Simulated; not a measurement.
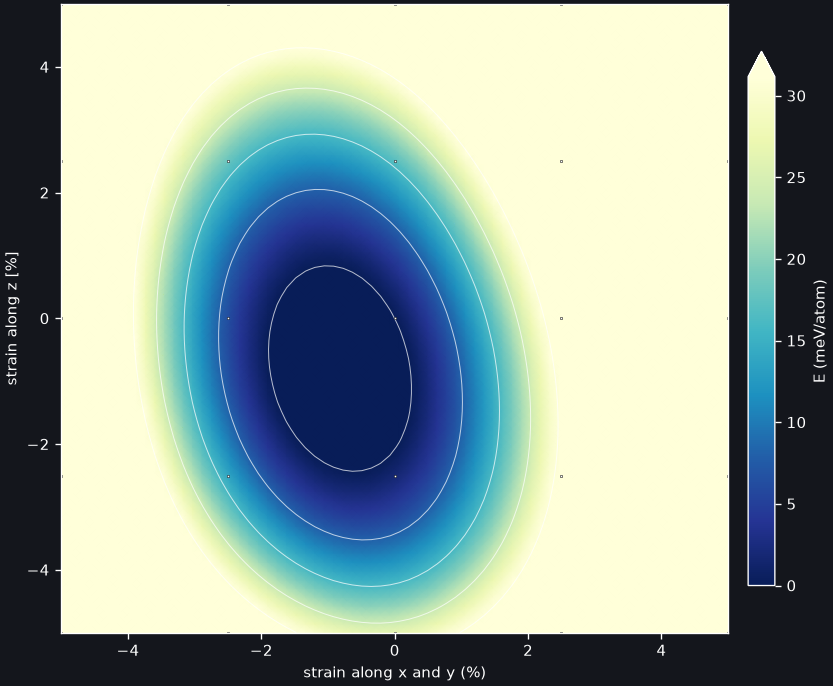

AlGaN₂ (P3m1, No. 156; 4 atoms in the cell). The cell is strained homogeneously, by one strain along x and y and another along z, with fractional coordinates fixed (x along [1 0 0], z along [0 0 1] of the conventional cell). The first coordinate is: strain along x and y; the second: strain along z. The scan uses a 5 × 5 grid. All energies are given in meV/atom relative to the lowest grid point. The reference cell is the one listed in the database, not relaxed at this level. Computed with an electronic-structure code, DFT LDA, scalar-relativistic, plane waves, PAW. Settings: cutoff 420 eV, k-mesh 12×12×6 in the order of the run's cell vectors, gaussian smearing 0.05 eV, no spin polarisation.

Drawn: a smooth colour map with a few white contour lines, dots at the grid points, one colour for all values above the top of the scale. Between grid points the surface is interpolated.

> Estimate the clamped-ion elastic constants that this map fixes.

With the cell volume of 43.7 Å³, the curvatures of the interpolated surface at its minimum give C₁₁ + C₂₂ + 2C₁₂ ≈ 1100 GPa, C₃₃ ≈ 480 GPa and C₁₃ + C₂₃ ≈ 131 GPa (clamped ions, Cartesian axes of the cell). A stretch of 1 % along z with free sides (kept equal in x and y) would change the in-plane lengths by about −0.12 %.
